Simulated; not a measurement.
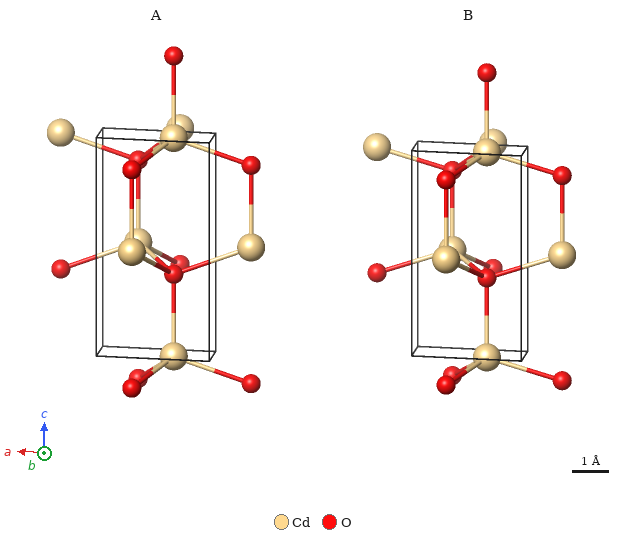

Two geometries of solid CdO (a generated structure, set up in P6_3mc) (coarse preliminary run), drawn at one scale. One is the start of a relaxation, the other its converged end. Style: ball-and-stick. Shown: the cell of the calculation, from a free direction.

These are results of DFT r2SCAN, scalar-relativistic, plane waves, PAW, not measurements. Set-up: plane-wave cutoff 500 eV; k-point mesh 6 × 6 × 4; occupations gaussian; smearing width 0.1 eV; no spin polarisation; cell and atoms relaxed; force threshold 0.05 eV/Å; at most 60 steps.

Which one is relaxed?

Answer. Structure B is the relaxed one. Case: Se → O on all its sites, cell and atoms relaxed. The largest moves relative to the cell, 0.033 Å, are those of Cd and O atoms. By element the largest moves are O 0.033 Å, Cd 0.033 Å. The drawn cell changes as follows: a = b 3.732 → 3.629 Å (−2.8 %), c 6.085 → 5.717 Å (−6.1 %); the volume changes by −11.2 %. Near-neighbour distances that change, for instance: Cd–O 2.283 → 2.192 Å, Cd–O 2.288 → 2.215 Å. Bond angles that change, for instance: O–Cd–O 109.3° → 107.1°, Cd–O–Cd 109.3° → 107.1°, O–Cd–O 109.6° → 111.8°. The space group stays P6_3mc (No. 186). Over 3 accepted moves (4 points after the start) the energy falls by 0.287 eV per cell of the calculation. Largest force component: 0.045 eV/Å at the start, 0.00068 eV/Å at the end. The pressure goes from −9.72 to −0.10 GPa. The SCF was repeated once at an unchanged geometry on a basis and grid sized afresh for the cell, which shifted the energy by 4.1 meV per cell of the calculation at most.

The r2SCAN cell relaxation behind this (4 atoms in its input) took 52 s of wall time on one thread of Arm Neoverse V1, with a peak memory of 0.48 GiB. Command: `dft run input.yaml --threads 1 --pin off --max-ram 2560MiB --backend cpu --events-out ev --progress --plain --runs-dir out`. The host was shared, so the time is rough. The program was a development build.
